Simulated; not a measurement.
# Single-point calculation, with input and output: Zr₉PS₁₇ (charge +0.5) (part 1 of 2)

The run: single-point calculation of Zr₉PS₁₇ (defect cell, 27 atoms in the cell, total charge +0.5). Method and program: DFT, PBE, plane waves, PAW, no spin polarisation.

The structure derives from a Materials Project entry. Some settings of this run were made unusual or wrong on purpose.

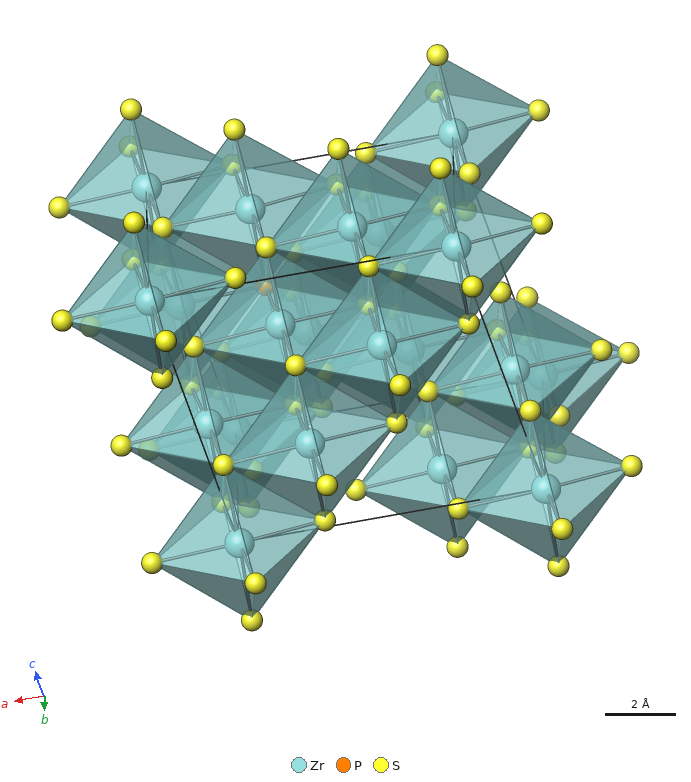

Fig. 1: The structure as given in the input (polyhedral view of the cell of the calculation, seen at an oblique angle; polyhedra are completed across the faces of the cell). An atom can appear more than once, as a periodic image.

**The input**
```yaml
crystal:
  lattice:
    - [5.5278126792, -3.1914841384, 6.7579064593]
    - [0.0, 6.3829682768, 6.7579064593]
    - [-5.5278126792, -3.1914841384, 6.7579064593]
  atoms:
    - { symbol: Zr, position: [0.3378155299, 0.0045899786, 0.6684897768] }
    - { symbol: Zr, position: [-0.0097046491, 0.3330475013, 0.6651835439] }
    - { symbol: Zr, position: [0.6695869067, 0.0046138757, 0.3367055593] }
    - { symbol: Zr, position: [-0.0012507147, 0.0010753888, -0.0023190295] }
    - { symbol: Zr, position: [0.3378224898, 0.3363862434, 0.336750828] }
    - { symbol: Zr, position: [0.6662951696, 0.6571055938, 0.66517172] }
    - { symbol: Zr, position: [-0.0012447406, 0.6655240945, 0.3331582344] }
    - { symbol: Zr, position: [0.6662666602, 0.3330876063, 0.9892088612] }
    - { symbol: Zr, position: [0.3342387964, 0.6655290537, 0.9976378937] }
    - { symbol: P, position: [0.7019400156, 0.3687300427, 0.7008657963] }
    - { symbol: S, position: [0.3700461656, 0.7104963858, 0.7057010267] }
    - { symbol: S, position: [0.0437457821, 0.3735857056, 0.3689440075] }
    - { symbol: S, position: [0.3700604223, 0.3735709696, 0.0426425285] }
    - { symbol: S, position: [0.7068011845, 0.7105056719, 0.3689542733] }
    - { symbol: S, position: [0.0437154379, 0.036833048, 0.705721053] }
    - { symbol: S, position: [0.3758876554, 0.0426867413, 0.3748061574] }
    - { symbol: S, position: [0.0397170546, 0.7065073511, 0.0386281652] }
    - { symbol: S, position: [0.7068182669, 0.0368192463, 0.042635091] }
    - { symbol: S, position: [0.2927072028, 0.296464748, 0.6286079147] }
    - { symbol: S, position: [0.9600247538, 0.6267981682, 0.6244420675] }
    - { symbol: S, position: [0.6297035086, 0.2964588962, 0.2916177583] }
    - { symbol: S, position: [0.9600370282, 0.2923219723, 0.9589284426] }
    - { symbol: S, position: [0.2934343305, 0.6302148624, 0.2923271932] }
    - { symbol: S, position: [0.62967745, 0.9594792713, 0.6286015359] }
    - { symbol: S, position: [0.9634270084, 0.960206409, 0.2923534867] }
    - { symbol: S, position: [0.6255299815, 0.6268019622, 0.9589365011] }
    - { symbol: S, position: [0.2934390938, 0.9601894961, 0.9623311266] }
  host:
    lattice:
      - [3.6852084528, 0.0, 0.0]
      - [-1.8426042264, 3.1914841384, 0.0]
      - [0.0, 0.0, 6.7579064593]
    atoms:
      - { symbol: Zr, position: [0.0, 0.0, 0.0] }
      - { symbol: S, position: [0.6666666667, 0.3333333333, 0.7856835537] }
      - { symbol: S, position: [0.3333333333, 0.6666666667, 0.2143164463] }
total_charge: 0.5
basis:
  ecutwfc: 420
  xc_grid: 2
kpoints:
  mp_grid: { grid: [2, 2, 2], shift: [0.5, 0.5, 0.5] }
hamiltonian:
  xc: pbe
scf:
  occupations: { method: gaussian, width: 0.01 }
  max_iter: 60
output:
  forces: true
  eigenvalues: true
```

Launched with:
```bash
dft run input.yaml --threads 4 --pin off --max-ram 10240MiB --backend cpu --events-out ev --progress --plain --runs-dir out
```

**Output**
```
Engine: dft, aarch64-unknown-linux-gnu
Pseudopotentials: kind: paw
Pseudopotential: Zr, paw, valence charge 12, recommended cutoff 420 eV (normal), Zr.paw
Pseudopotential: P, paw, valence charge 5, recommended cutoff 420 eV (normal), P.paw
Pseudopotential: S, paw, valence charge 6, recommended cutoff 420 eV (normal), S.paw
Functional definition: PBE
  parameter kappa = 0.804
  parameter beta = 0.06672455060314922
  exchange = pbe_x(kappa = kappa, mu = beta*pi^2/3)
  correlation = pbe_c(beta = beta)
Crystal: 27 atoms, lattice volume = 715.335 Å³
Basis set: ecut = 420 eV, 14027 PW (Γ), exchange–correlation on 128×128×128 points (8 copies of the dense FFT grid, shifted against one another)
Bands: 135, of which v1, the nominal top of the filled ones, is band 107 counted from 1 (106 counted from 0)
Symmetry: 1 space group operations
Space group: P1 (ITA 1), of the structure as read, at distance tolerance 8.9e-5 Å
k-points: 4 of 8 (time reversal used)
Non-local potential: Zr, projectors of the file, l = 0: 3, l = 1: 2, l = 2: 2, l = 3: 2
Non-local potential: P, projectors of the file, l = 0: 2, l = 1: 2, l = 2: 2
Non-local potential: S, projectors of the file, l = 0: 2, l = 1: 2, l = 2: 2
PAW form: soft (Blöchl's): semilocal exchange-correlation on the pseudo side does not see the compensation charge
PAW one-centre angular grid: Zr, 590 points (default); XC on 64 Gauss nodes
PAW one-centre angular grid: P, 110 points (default); XC on 64 Gauss nodes
PAW one-centre angular grid: S, 110 points (default); XC on 64 Gauss nodes
Initial density: superposition of atomic densities (neutral atoms scaled as one to the charged cell's electrons: chi_scale 0, normalization atom), corrected by the library's trained network
Initial wavefunctions: pseudopotential atomic-orbital guess
Functional: x = pbe(κ = 0.804, μ = 0.2195149727645171), c = pbe(β = 0.06672455060314922)
SCF iter   1: F=—  HF=-53787.308513 eV  |F-HF|=—  |Δ(HF+E_count)|=         —  Δρ=4.77e-3  dr2=5.40e-1  ethr=1.77e-3  ⟨swp⟩=6.0  Hψ=2065  notcnv=0  defer=42
preconditioner: auto → LDOS  [insulator: Δε(μ)=0.147 eV  Ē_g=7.009 eV  σ=0.010 eV  W_gap=0.67  n_scr=136 (ndim 8)  ℏωp=16.6 eV  f_vac=0.144  D(μ)=77.13/eV (n_scr^D=1064)  ε∞_Penn≈6.6  β→1.0]
SCF iter   2: F=—  HF=-53787.243548 eV  |F-HF|=—  |Δ(HF+E_count)|=   6.50e-2  Δρ=4.59e-3  dr2=2.48e-1  ethr=2.52e-4  ⟨swp⟩=4.0  Hψ=1120  notcnv=0  defer=75
SCF iter   3: F=—  HF=-53787.218758 eV  |F-HF|=—  |Δ(HF+E_count)|=   2.48e-2  Δρ=2.08e-3  dr2=9.41e-2  ethr=1.15e-4  ⟨swp⟩=3.0  Hψ=744  notcnv=0  defer=35
automatic band count: iteration 3 solves 125 bands in place of 135: the levels show a gap, and the empty bands left out lie too high to hold charge; the band table lists the bands solved (type scf.n_extra_bands for more)
SCF iter   4: F=—  HF=-53787.216135 eV  |F-HF|=—  |Δ(HF+E_count)|=   2.62e-3  Δρ=1.83e-3  dr2=6.69e-2  ethr=4.39e-5  ⟨swp⟩=1.2  Hψ=467  notcnv=0  defer=35
SCF iter   5: F=—  HF=-53787.211999 eV  |F-HF|=—  |Δ(HF+E_count)|=   4.14e-3  Δρ=1.47e-3  dr2=4.15e-2  ethr=3.12e-5  ⟨swp⟩=2.0  Hψ=505  notcnv=0  defer=35
SCF iter   6: F=—  HF=-53787.210151 eV  |F-HF|=—  |Δ(HF+E_count)|=   1.85e-3  Δρ=1.09e-3  dr2=2.24e-2  ethr=1.93e-5  ⟨swp⟩=2.2  Hψ=520  notcnv=0  defer=35
SCF iter   7: F=—  HF=-53787.210085 eV  |F-HF|=—  |Δ(HF+E_count)|=   6.56e-5  Δρ=8.76e-4  dr2=1.70e-2  ethr=1.04e-5  ⟨swp⟩=2.8  Hψ=507  notcnv=0  defer=35
SCF iter   8: F=—  HF=-53787.209457 eV  |F-HF|=—  |Δ(HF+E_count)|=   6.28e-4  Δρ=7.24e-4  dr2=1.33e-2  ethr=7.93e-6  ⟨swp⟩=2.0  Hψ=498  notcnv=0  defer=35
SCF iter   9: F=—  HF=-53787.208314 eV  |F-HF|=—  |Δ(HF+E_count)|=   1.14e-3  Δρ=5.56e-4  dr2=7.45e-3  ethr=6.19e-6  ⟨swp⟩=2.0  Hψ=516  notcnv=0  defer=35
SCF iter  10: F=—  HF=-53787.207565 eV  |F-HF|=—  |Δ(HF+E_count)|=   7.48e-4  Δρ=3.95e-4  dr2=3.93e-3  ethr=3.47e-6  ⟨swp⟩=2.8  Hψ=678  notcnv=0  defer=35
SCF iter  11: F=—  HF=-53787.207390 eV  |F-HF|=—  |Δ(HF+E_count)|=   1.76e-4  Δρ=3.35e-4  dr2=2.73e-3  ethr=1.83e-6  ⟨swp⟩=1.2  Hψ=466  notcnv=0  defer=35
SCF iter  12: F=—  HF=-53787.207239 eV  |F-HF|=—  |Δ(HF+E_count)|=   1.51e-4  Δρ=2.72e-4  dr2=1.65e-3  ethr=1.27e-6  ⟨swp⟩=1.0  Hψ=465  notcnv=0  defer=35
SCF iter  13: F=—  HF=-53787.207095 eV  |F-HF|=—  |Δ(HF+E_count)|=   1.44e-4  Δρ=1.91e-4  dr2=8.03e-4  ethr=7.69e-7  ⟨swp⟩=2.0  Hψ=767  notcnv=0  defer=35
SCF iter  14: F=—  HF=-53787.206987 eV  |F-HF|=—  |Δ(HF+E_count)|=   1.07e-4  Δρ=1.21e-4  dr2=2.99e-4  ethr=3.74e-7  ⟨swp⟩=2.0  Hψ=668  notcnv=0  defer=35
SCF iter  15: F=—  HF=-53787.206976 eV  |F-HF|=—  |Δ(HF+E_count)|=   1.14e-5  Δρ=9.16e-5  dr2=1.88e-4  ethr=1.39e-7  ⟨swp⟩=2.0  Hψ=683  notcnv=0  defer=35
SCF iter  16: F=—  HF=-53787.206962 eV  |F-HF|=—  |Δ(HF+E_count)|=   1.37e-5  Δρ=8.07e-5  dr2=1.48e-4  ethr=8.75e-8  ⟨swp⟩=1.0  Hψ=465  notcnv=0  defer=35
SCF iter  17: F=—  HF=-53787.206957 eV  |F-HF|=—  |Δ(HF+E_count)|=   5.25e-6  Δρ=6.56e-5  dr2=1.06e-4  ethr=6.91e-8  ⟨swp⟩=1.0  Hψ=465  notcnv=0  defer=35
SCF iter  18: F=—  HF=-53787.206945 eV  |F-HF|=—  |Δ(HF+E_count)|=   1.18e-5  Δρ=4.67e-5  dr2=5.09e-5  ethr=4.96e-8  ⟨swp⟩=2.0  Hψ=591  notcnv=0  defer=35
SCF iter  19: F=—  HF=-53787.207580 eV  |F-HF|=—  |Δ(HF+E_count)|=   6.35e-4  Δρ=3.37e-5  dr2=2.35e-5  ethr=2.37e-8  ⟨swp⟩=3.0  Hψ=718  notcnv=0  defer=35
SCF iter  20: F=—  HF=-53787.207579 eV  |F-HF|=—  |Δ(HF+E_count)|=   1.06e-6  Δρ=2.83e-5  dr2=1.67e-5  ethr=1.09e-8  ⟨swp⟩=2.8  Hψ=679  notcnv=0  defer=35
SCF iter  21: F=—  HF=-53787.207578 eV  |F-HF|=—  |Δ(HF+E_count)|=   1.04e-6  Δρ=2.31e-5  dr2=1.12e-5  ethr=7.77e-9  ⟨swp⟩=1.0  Hψ=465  notcnv=0  defer=35
SCF iter  22: F=—  HF=-53787.207577 eV  |F-HF|=—  |Δ(HF+E_count)|=   8.48e-7  Δρ=1.77e-5  dr2=6.49e-6  ethr=5.22e-9  ⟨swp⟩=1.0  Hψ=465  notcnv=0  defer=35
SCF iter  23: F=—  HF=-53787.207576 eV  |F-HF|=—  |Δ(HF+E_count)|=   7.41e-7  Δρ=1.20e-5  dr2=2.71e-6  ethr=3.03e-9  ⟨swp⟩=2.0  Hψ=683  notcnv=0  defer=35
SCF iter  24: F=—  HF=-53787.207576 eV  |F-HF|=—  |Δ(HF+E_count)|=   1.97e-7  Δρ=7.04e-6  dr2=1.11e-6  ethr=1.27e-9  ⟨swp⟩=2.0  Hψ=508  notcnv=0  defer=35
SCF iter  25: F=—  HF=-53787.207576 eV  |F-HF|=—  |Δ(HF+E_count)|=   6.99e-8  Δρ=5.08e-6  dr2=5.83e-7  ethr=5.16e-10  ⟨swp⟩=2.5  Hψ=721  notcnv=0  defer=35
SCF iter  26: F=—  HF=-53787.207576 eV  |F-HF|=—  |Δ(HF+E_count)|=   4.53e-8  Δρ=3.94e-6  dr2=3.58e-7  ethr=2.72e-10  ⟨swp⟩=1.2  Hψ=467  notcnv=0  defer=35
SCF iter  27: F=—  HF=-53787.207576 eV  |F-HF|=—  |Δ(HF+E_count)|=   5.93e-8  Δρ=2.26e-6  dr2=1.11e-7  ethr=1.67e-10  ⟨swp⟩=2.0  Hψ=591  notcnv=0  defer=35
SCF iter  28: F=-53787.207576 eV  HF=-53787.207576 eV  |F-HF|=3.52e-8  |Δ(HF+E_count)|=   9.15e-9  Δρ=1.40e-6  dr2=4.41e-8  ethr=4.66e-11  ⟨swp⟩=12.0  Hψ=1967  notcnv=0
SCF 1 converged in 28 iterations: F = -53787.207576 eV  dr2 = 4.41e-8
  greatest PAW one-centre occupation: 0.995 electrons in one spin orbital (limit 2), on the Zr atom at site 7 (counted from 0), in its partial waves of l = 0
```

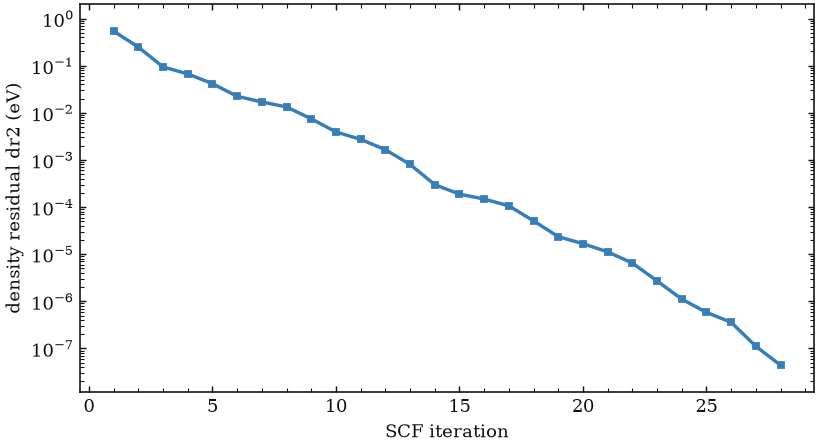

Fig. 2: Convergence of the self-consistent field: density residual dr2 against the SCF iteration. The residual falls at every step.

```
SCF converged after 28 iterations
Free energy (F): -53787.207576 eV
Harris-Foulkes:  -53787.207576 eV  (|F-HF|=3.52e-8)
Internal energy: -53787.203719 eV  (E = F + TS)
E sigma→0 (E₀):  -53787.205647 eV
Entropy (-TS):   -0.003857 eV (-0.143 meV/atom)
Fermi energy:    4.924044 eV
--- Per-component energies (eV) ---
  E_band       = -1887.380990
  E_kinetic    = 4864.134168
  E_local      = -15285.680441  (includes V_loc(G=0)·N_el)
  E_nonlocal   = 1217.241767
  E_hartree    = 5691.537478
  E_xc         = -3165.027912
  E_vxc        = -3260.962403  (∫ρ·V_xc dr)
  E_paw        = -37353.117538  (= ΣΔE_a)
  E_vpaw       = -805.188759  (= ΣTr[D̂ρ^β])
  E_aug_tail   = 0.000246  (compensation charges beyond the density's cutoff)
  E_ewald      = -9756.291486
  E_smearing   = -0.003857  (= −TS)
  E_closure    = 0.000000  (closes the sum)
  E_deformation_potential = 6.165429  (in the stress; not in F)
  Σ components = -53787.207576   (vs F -53787.207576, Δ=0.00e0)
```

The run behind this (27 atoms in its input) took 31 s of wall time on 4 threads of Arm Neoverse V1, with a peak memory of 1.9 GiB. The machine was shared, so the time is rough. The program was a development build.
